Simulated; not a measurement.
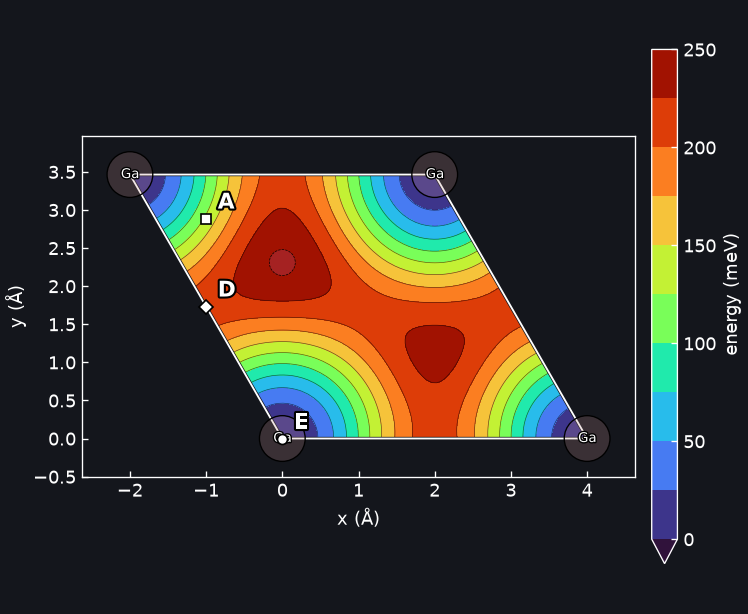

Cu on a GaAs(001) slab cut from the P6_3mc phase, its upper half relaxed before the scan (8 atoms of substrate and one adsorbate in a 1 × 1 cell). Cu is moved over the surface cell at a fixed height above a rigid substrate; the origin of the map has the adsorbate above Ga8; the height is held at 3.40 Å. Places are given modulo a cell vector. The map is drawn in real space over the plane of the surface. The grid has 6 × 6 points; 10 points were computed and 26 follow by symmetry. All energies are given in meV relative to the lowest grid point. With one adsorbate in each 1 × 1 cell, its nearest image is 4.0 Å away, so neighbouring adsorbates interact. At a fixed height the lowest place need not be the adsorption site. Theory: DFT PBE+D3(BJ), scalar-relativistic, plane waves, PAW. Settings: cutoff 420 eV, k-mesh 9×9×1, gaussian smearing 0.05 eV, spin-polarised.

The picture shows filled contours, labelled circles for the atoms of the top layer and small ones for the second layer, the outline of one cell of the plane, lettered points. Between grid points the surface is interpolated.

Q: Is A the lowest point of the computed grid?

A: No. A lies 130 meV above the lowest grid point, which is at the top site over a surface Ga atom, (0/6, 0/6) of the cell vectors.

Q: What kind of point is each of A, D, E: minimum, saddle, maximum or slope?

A: A: on a slope; D: saddle point; E: minimum. (In these two coordinates alone; a stationary point may lie a little off the grid point.)

PAW datasets: the set soft_1.

The run behind this (9 atoms in its input) took 22 min of wall time on 4 threads of Arm Neoverse V1. Command: `dft run input.yaml --threads 4 --pin off --max-ram 12288MiB --backend cpu --events-out ev --progress --plain --runs-dir out`. The host was shared with other jobs. The program was a development build.
